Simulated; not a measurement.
# Two runs on Al2O3

System: Al2O3 (R-3c, 10 atoms in the cell).
Method of run 1: DFT PBE, scalar-relativistic, plane waves, PAW, no spin polarisation.

The structure comes from a database or a generator, so it may or may not be a known phase. Text and figures count atoms from 1; the logs count them from 0 in places.

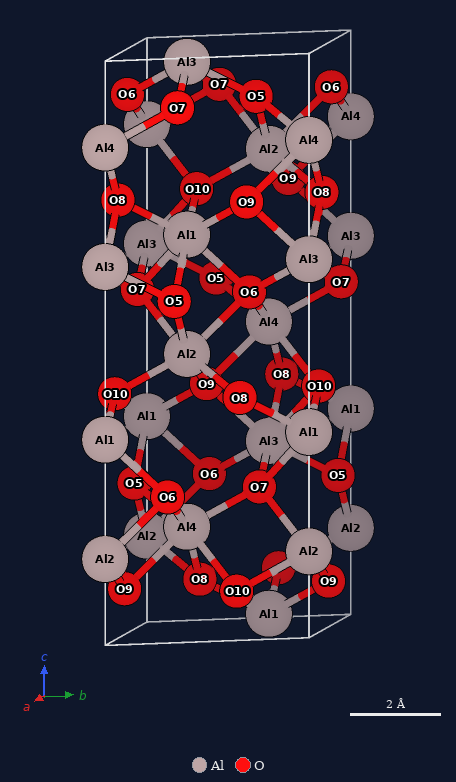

Fig. 1: The input geometry (ball-and-stick view of the cell 3 times as large as that of the calculation, set on its symmetry axes, seen slightly off an axis; atoms are numbered from 1 in the order of the input). An atom can appear more than once, as a periodic image. Near neighbours in the periodic cell (some may lie outside the picture): Al has 6 O at 1.87 to 1.99 Å; O has 4 Al at 1.87 to 1.99 Å.

## Input, run 1
```yaml
crystal:
  lattice:
    - [2.404441006, 1.388204662, 4.3746680506]
    - [-2.404441006, 1.388204662, 4.3746680506]
    - [0.0, -2.7764093241, 4.3746680506]
  atoms:
    - { symbol: Al, position: [0.3521453372, 0.3521453372, 0.3521453372] }
    - { symbol: Al, position: [0.1478546628, 0.1478546628, 0.1478546628] }
    - { symbol: Al, position: [0.6478546628, 0.6478546628, 0.6478546628] }
    - { symbol: Al, position: [0.8521453372, 0.8521453372, 0.8521453372] }
    - { symbol: O, position: [0.5561721818, 0.9438278182, 0.25] }
    - { symbol: O, position: [0.25, 0.5561721818, 0.9438278182] }
    - { symbol: O, position: [0.9438278182, 0.25, 0.5561721818] }
    - { symbol: O, position: [0.4438278182, 0.0561721818, 0.75] }
    - { symbol: O, position: [0.75, 0.4438278182, 0.0561721818] }
    - { symbol: O, position: [0.0561721818, 0.75, 0.4438278182] }
basis:
  ecutwfc: 420
kpoints:
  mp_grid: { grid: [6, 6, 6] }
hamiltonian:
  xc: pbe
scf:
  occupations: { method: fixed }
output:
  forces: true
  stress: true
  eigenvalues: true
relax:
  adjacent_minimum: "off"
  f_tol: 0.001
  max_steps: 60
  cell: { stress_tol: 0.01 }
```

Launched with:
```bash
dft run input.yaml --threads 1 --pin off --max-ram 2560MiB --backend cpu --events-out ev --progress --plain --runs-dir out
```

Hardware: 1 thread of Intel Xeon @ 2.50GHz (Skylake/Cascade Lake), 189 GiB of memory available, shared host.

## Output, shortened to warnings, some set-up lines, iterations and results (run 1)
```
Basis set: ecut = 420 eV, 1707 PW (Γ), exchange–correlation on 72×72×72 points (8 copies of the dense FFT grid, shifted against one another)
Symmetry: 12 space group operations
k-points: 32 of 216
Initial density: superposition of atomic densities (neutral atoms: chi_scale 0, normalization atom), corrected by the library's trained network
[...]
SCF iter   1: F=—  HF=-5569.606550 eV  |F-HF|=—  |Δ(HF+E_count)|=         —  Δρ=1.67e-3  dr2=1.28e-3  ethr=1.77e-3  ⟨swp⟩=5.1  Hψ=4334  notcnv=0  defer=226
SCF iter   2: F=—  HF=-5569.608219 eV  |F-HF|=—  |Δ(HF+E_count)|=   1.67e-3  Δρ=8.65e-4  dr2=2.92e-4  ethr=2.66e-6  ⟨swp⟩=2.3  Hψ=2186  notcnv=0  defer=256
SCF iter   3: F=—  HF=-5569.608824 eV  |F-HF|=—  |Δ(HF+E_count)|=   6.05e-4  Δρ=2.18e-4  dr2=2.55e-5  ethr=6.08e-7  ⟨swp⟩=2.0  Hψ=1597  notcnv=0  defer=256
SCF iter   4: F=—  HF=-5569.608887 eV  |F-HF|=—  |Δ(HF+E_count)|=   6.36e-5  Δρ=4.99e-5  dr2=1.20e-6  ethr=5.31e-8  ⟨swp⟩=2.0  Hψ=1530  notcnv=0  defer=220
SCF iter   5: F=-5569.608888 eV  HF=-5569.608888 eV  |F-HF|=4.50e-8  |Δ(HF+E_count)|=   1.11e-6  Δρ=1.30e-5  dr2=7.49e-8  ethr=2.50e-9  ⟨swp⟩=2.0  Hψ=1717  notcnv=0  defer=233
[...]
SCF 1 converged in 6 iterations: F = -5569.608888 eV  dr2 = 2.76e-9
[...]
SCF iter   3: F=—  HF=-5569.608888 eV  |F-HF|=—  |Δ(HF+E_count)|=  6.17e-10  Δρ=7.40e-7  dr2=3.22e-10  ethr=2.42e-12  ⟨swp⟩=2.0  Hψ=1550  notcnv=0  defer=238
SCF iter   4: F=—  HF=-5569.608888 eV  |F-HF|=—  |Δ(HF+E_count)|=  1.36e-11  Δρ=1.61e-7  dr2=1.86e-11  ethr=1.00e-12  ⟨swp⟩=2.8  Hψ=1709  notcnv=0  defer=238
SCF iter   5: F=-5569.608888 eV  HF=-5569.608888 eV  |F-HF|=9.09e-13  |Δ(HF+E_count)|=  3.64e-12  Δρ=8.42e-8  dr2=3.74e-12  ethr=1.00e-12  ⟨swp⟩=14.6  Hψ=7134  notcnv=0
SCF 2 converged in 5 iterations: F = -5569.608888 eV  dr2 = 3.74e-12
relax step   2: F+E_penalty+E_count = -5569.60888820 eV  Δ(F+E_penalty+E_count) = -2.692e-10 eV  max|allowed force component| = 6.033e-4 eV/Å  Δτ_max = 0.0000 Å  P = -0.008 …
basis re-selected at this cell: Δ(F+E_penalty+E_count) = -2.692e-10 eV, ΔP = +0.000 GPa vs the last step (what re-selecting the basis moved, of the pressure what is left beyond the Pulay correction that the steps carried, after the strain that the cell walked since its last selection, with what the …
SCF converged after 5 iterations
Free energy (F): -5569.608888 eV
Harris-Foulkes:  -5569.608888 eV  (|F-HF|=9.09e-13)
Internal energy: -5569.608888 eV  (E = F + TS)
E sigma→0 (E₀):  -5569.608888 eV
Fermi energy:    7.358611 eV
--- Per-component energies (eV) ---
  E_band       = 52.908410
  E_kinetic    = 1178.320537
  E_local      = -2008.541493  (includes V_loc(G=0)·N_el)
  E_nonlocal   = 323.388340
  E_hartree    = 743.839699
  E_xc         = -612.287973
  E_vxc        = -695.384405  (∫ρ·V_xc dr)
  E_paw        = -2820.977281  (= ΣΔE_a)
  E_vpaw       = -232.569154  (= ΣTr[D̂ρ^β])
  E_aug_tail   = 0.015143  (compensation charges beyond the density's cutoff)
  E_ewald      = -2373.365860
  E_smearing   = -0.000000  (= −TS)
  E_closure    = 0.000000  (closes the sum)
  Σ components = -5569.608888   (vs F -5569.608888, Δ=0.00e0)
--- Forces (eV/Å), atoms counted from 1 ---
  atom   1  Al     0.00000000    -0.00000000     0.00060329
  atom   2  Al     0.00000000     0.00000000    -0.00060329
  atom   3  Al    -0.00000000     0.00000000    -0.00060329
  atom   4  Al    -0.00000000    -0.00000000     0.00060329
  atom   5  O      0.00029447     0.00000000     0.00000000
  atom   6  O     -0.00014723     0.00025502     0.00000000
  atom   7  O     -0.00014723    -0.00025502    -0.00000000
  atom   8  O     -0.00029447    -0.00000000    -0.00000000
  atom   9  O      0.00014723    -0.00025502    -0.00000000
  atom  10  O      0.00014723     0.00025502     0.00000000
  max |Σ_I F_I| component: 4.04e-18 eV/Å
--- Stress (GPa, compression-positive) ---
       -0.009315       0.000000      -0.000000
        0.000000      -0.009315      -0.000000
       -0.000000      -0.000000      -0.004333
  P = ⅓ Tr σ = -0.0077 GPa (-0.077 kbar)
--- Relaxed structure (1 steps of the walk, 1 accepted, 1 SCFs on fresh bases) ---
  F+E_penalty+E_count = -5569.60888820 eV   max|allowed force component| = 6.033e-4 eV/Å   (the final SCF, on the basis selected at the relaxed cell)
  cell:  # Å, volume = 87.6121 Å³
[...]
```

The input of run 2 differs as follows (lines with − go, lines with + come):
```diff
+  ecutrho_ratio: 9
+  initial_density: { chi_scale: 0.0 }
+  n_extra_bands: 32
```

How does run 2 compare with run 1?

The energy doesn't change within 0.01 meV per atom. The SCF takes 13 iterations over all geometry steps against 11. On the same kind of shared host run 2 took about 1.7 times as long. The two runs start from different initial densities, which also moves the count.

## Output, shortened to warnings, some set-up lines, iterations and results (run 2)
```
Basis set: ecut = 420 eV, 1707 PW (Γ), exchange–correlation on 108×108×108 points (8 copies of the dense FFT grid, shifted against one another)
Symmetry: 12 space group operations
k-points: 32 of 216
Initial density: superposition of atomic densities (chi_scale 0, normalization cell)
[...]
SCF iter   1: F=—  HF=-5577.342773 eV  |F-HF|=—  |Δ(HF+E_count)|=         —  Δρ=1.76e-1  dr2=2.55e1  ethr=3.10e-3  ⟨swp⟩=4.5  Hψ=6444  notcnv=0  defer=925
SCF iter   2: F=—  HF=-5569.786638 eV  |F-HF|=—  |Δ(HF+E_count)|=    7.56e0  Δρ=5.78e-2  dr2=1.05e0  ethr=3.10e-3  ⟨swp⟩=3.0  Hψ=3095  notcnv=0  defer=935
SCF iter   3: F=—  HF=-5569.628221 eV  |F-HF|=—  |Δ(HF+E_count)|=   1.58e-1  Δρ=2.78e-2  dr2=3.47e-1  ethr=2.18e-3  ⟨swp⟩=2.0  Hψ=2144  notcnv=0  defer=955
SCF iter   4: F=—  HF=-5569.610234 eV  |F-HF|=—  |Δ(HF+E_count)|=   1.80e-2  Δρ=1.14e-2  dr2=5.81e-2  ethr=7.23e-4  ⟨swp⟩=2.0  Hψ=1023  notcnv=0  defer=960
SCF iter   5: F=—  HF=-5569.608624 eV  |F-HF|=—  |Δ(HF+E_count)|=   1.61e-3  Δρ=2.43e-3  dr2=2.67e-3  ethr=1.21e-4  ⟨swp⟩=2.0  Hψ=1033  notcnv=0  defer=960
[...]
SCF 1 converged in 8 iterations: F = -5569.608924 eV  dr2 = 3.83e-9
[...]
SCF iter   3: F=—  HF=-5569.608924 eV  |F-HF|=—  |Δ(HF+E_count)|=  8.97e-10  Δρ=3.80e-7  dr2=1.43e-10  ethr=1.75e-12  ⟨swp⟩=2.3  Hψ=1488  notcnv=0  defer=872
SCF iter   4: F=—  HF=-5569.608924 eV  |F-HF|=—  |Δ(HF+E_count)|=  1.86e-10  Δρ=7.48e-8  dr2=4.19e-12  ethr=1.00e-12  ⟨swp⟩=2.4  Hψ=1477  notcnv=0  defer=872
SCF iter   5: F=-5569.608924 eV  HF=-5569.608924 eV  |F-HF|=2.73e-12  |Δ(HF+E_count)|=  9.09e-13  Δρ=1.13e-8  dr2=6.62e-14  ethr=1.00e-12  ⟨swp⟩=15.1  Hψ=13418  notcnv=0
SCF 2 converged in 5 iterations: F = -5569.608924 eV  dr2 = 6.62e-14
relax step   2: F+E_penalty+E_count = -5569.60892437 eV  Δ(F+E_penalty+E_count) = -1.205e-9 eV  max|allowed force component| = 6.126e-4 eV/Å  Δτ_max = 0.0000 Å  P = -0.008 …
basis re-selected at this cell: Δ(F+E_penalty+E_count) = -1.205e-9 eV, ΔP = +0.000 GPa vs the last step (what re-selecting the basis moved, of the pressure what is left beyond the Pulay correction that the steps carried, after the strain that the cell walked since its last selection, with what the …
SCF converged after 5 iterations
Free energy (F): -5569.608924 eV
Harris-Foulkes:  -5569.608924 eV  (|F-HF|=2.73e-12)
Internal energy: -5569.608924 eV  (E = F + TS)
E sigma→0 (E₀):  -5569.608924 eV
Fermi energy:    7.358613 eV
--- Per-component energies (eV) ---
  E_band       = 52.908470
  E_kinetic    = 1178.320544
  E_local      = -2008.526610  (includes V_loc(G=0)·N_el)
  E_nonlocal   = 323.388347
  E_hartree    = 743.839704
  E_xc         = -612.288034
  E_vxc        = -695.384323  (∫ρ·V_xc dr)
  E_paw        = -2820.977281  (= ΣΔE_a)
  E_vpaw       = -232.569154  (= ΣTr[D̂ρ^β])
  E_aug_tail   = 0.000268  (compensation charges beyond the density's cutoff)
  E_ewald      = -2373.365860
  E_smearing   = -0.000000  (= −TS)
  E_closure    = 0.000000  (closes the sum)
  Σ components = -5569.608924   (vs F -5569.608924, Δ=0.00e0)
--- Forces (eV/Å), atoms counted from 1 ---
  atom   1  Al     0.00000000    -0.00000000     0.00061258
  atom   2  Al     0.00000000     0.00000000    -0.00061258
  atom   3  Al    -0.00000000     0.00000000    -0.00061258
  atom   4  Al    -0.00000000    -0.00000000     0.00061258
  atom   5  O      0.00030176    -0.00000000     0.00000000
  atom   6  O     -0.00015088     0.00026133     0.00000000
  atom   7  O     -0.00015088    -0.00026133    -0.00000000
  atom   8  O     -0.00030176    -0.00000000    -0.00000000
  atom   9  O      0.00015088    -0.00026133    -0.00000000
  atom  10  O      0.00015088     0.00026133     0.00000000
  max |Σ_I F_I| component: 8.08e-18 eV/Å
--- Stress (GPa, compression-positive) ---
       -0.009263       0.000000      -0.000000
        0.000000      -0.009263      -0.000000
       -0.000000      -0.000000      -0.004253
  P = ⅓ Tr σ = -0.0076 GPa (-0.076 kbar)
--- Relaxed structure (1 steps of the walk, 1 accepted, 1 SCFs on fresh bases) ---
  F+E_penalty+E_count = -5569.60892437 eV   max|allowed force component| = 6.126e-4 eV/Å   (the final SCF, on the basis selected at the relaxed cell)
  cell:  # Å, volume = 87.6121 Å³
[...]
```

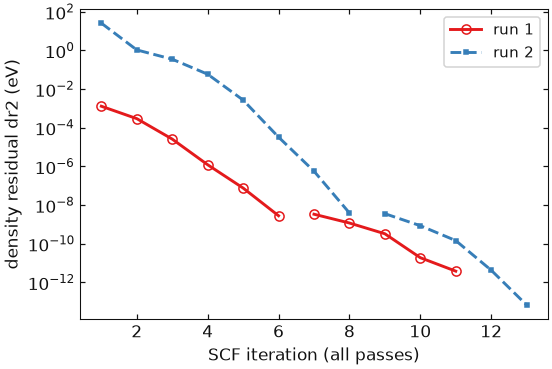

Fig. 2: Convergence of the two runs: density residual dr2 against the SCF iteration. A break in a curve parts two SCF passes. Run 1 takes 11 iterations in all, and run 2 takes 13.

## The two runs side by side

```tsv
quantity	run 1	run 2
outcome	converged	converged
free energy per atom (eV)	−556.9609	−556.9609
gap on the mesh (eV)	5.85	5.85
pressure (GPa)	−0.01	−0.01
largest force (eV/Å)	0.001	0.001
SCF iterations	11	13
irreducible k-points	32	32
wall time (shared host)	25 s	42 s
```
